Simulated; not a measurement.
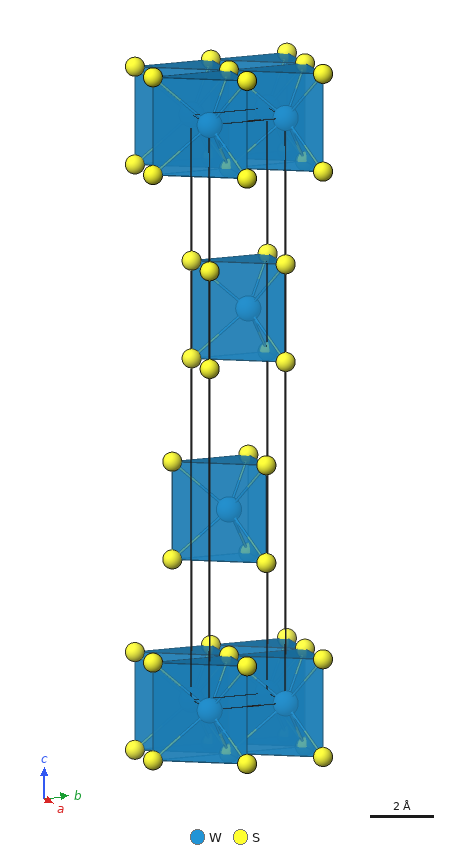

Polyhedral representation of a periodic structure, projected slightly off an axis. The conventional unit cell is drawn as a box. Some neighbours outside the box are added.

Unit-cell dimensions: a = 3.17 Å, b = 3.17 Å, c = 18.71 Å, α = 90.00°, β = 90.00°, γ = 120.00°.

Pairs joined by sticks: S–W up to 3.03 Å (cut-off distances).

The composition is WS2.

Q: Identify the Bravais lattice.

A: Rhombohedral (trigonal R) lattice; the crystal system is trigonal.

Q: Give the space group.

A: R3m (No. 160), with W on 3a, S on 3a and S on 3a.

Q: What surrounds each S atom?

A: Each S has three W in a trigonal pyramidal arrangement at about 2.4 Å.

Q: Describe the environment of the W atoms.

A: Six S in a trigonal prismatic arrangement at about 2.4 Å. Not all metal-metal contacts are counted.

Q: How are the polyhedra built and linked?

A: The polyhedra are WS6 trigonal prisms; they share edges.

Provenance: a structure as deposited in the Crystallography Open Database. Earlier steps of the study may have refined or changed the cell and positions. It was run through an electronic-structure code as a DFT input.

Timing: the run behind this (3 atoms in its input) needed 78 s (wall time) on one NVIDIA H100 GPU, with 2 threads of AMD EPYC 7R13 (Zen 3). The host was shared, so the time is rough. The program was a development build.
